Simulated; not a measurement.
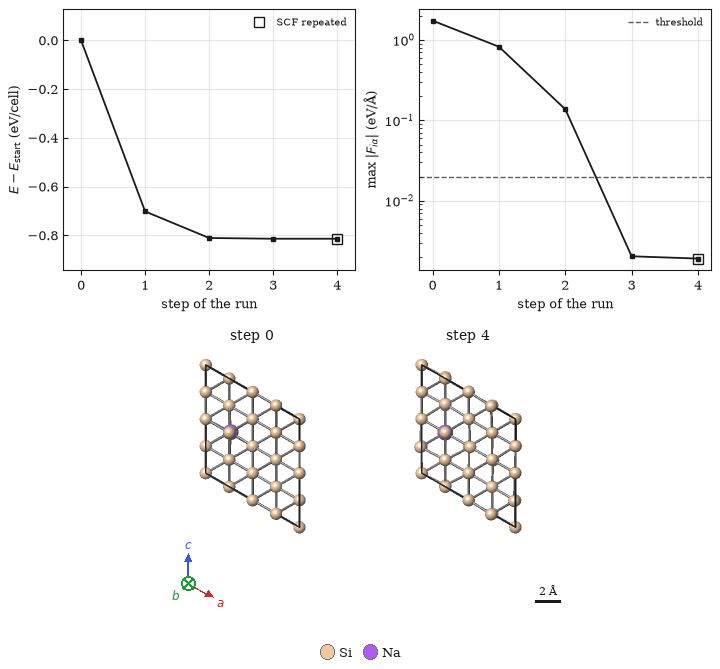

First and last geometry of a relaxation of a defect cell of composition NaSi32 (cell charge +1), with the history of the run. The picture is a ball-and-stick view of the cell of the calculation (origin shifted), seen along the b axis.

Case: Na interstitial, charge +1, atoms relaxed.

These are results of DFT PBE, scalar-relativistic, plane waves, PAW, not measurements. (plane-wave cutoff 420 eV; k-point mesh 2 × 2 × 2; occupations gaussian; smearing width 0.02 eV; mesh shifted by (0.5, 0.5, 0.5); no spin polarisation; atoms relaxed in a fixed cell; force threshold 0.02 eV/Å; at most 60 steps)

### Did the run converge, and what did it change?

It converged. The energy falls by 0.813 eV per cell of the calculation in 3 accepted moves (4 points after the start). The largest force component goes from 1.7 to 0.0019 eV/Å. 1 step only repeated the SCF at the same geometry. The largest moves, 0.15 Å, are those of Si atoms. Largest moves by element: Si 0.15 Å, Na 0.14 Å. The cell doesn't change. Among the contacts that change: Na–Si 2.270 → 2.515 Å, Na–Si 2.317 → 2.515 Å, Na–Si 2.600 → 2.782 Å, Na–Si 2.871 → 2.783 Å. Among the angles between lasting bonds that change: Si–Si–Si 109.5° → 114.1°, Si–Si–Na 72.8° → 68.2°, Si–Si–Na 71.6° → 68.2°.

Limits of the set-up: the cell is charged, on a uniform background, and energies carry no finite-size correction.

Timing: the PBE relaxation behind this (33 atoms in its input) took 41 s of wall time on 8 threads of AMD EPYC 7R43 (Zen 3), with a peak memory of 1.6 GiB. Command: `dft run input.yaml --threads 8 --pin off --max-ram 20480MiB --backend cpu --events-out ev --progress --plain --runs-dir out`. The host was shared with other jobs. The program was a development build.
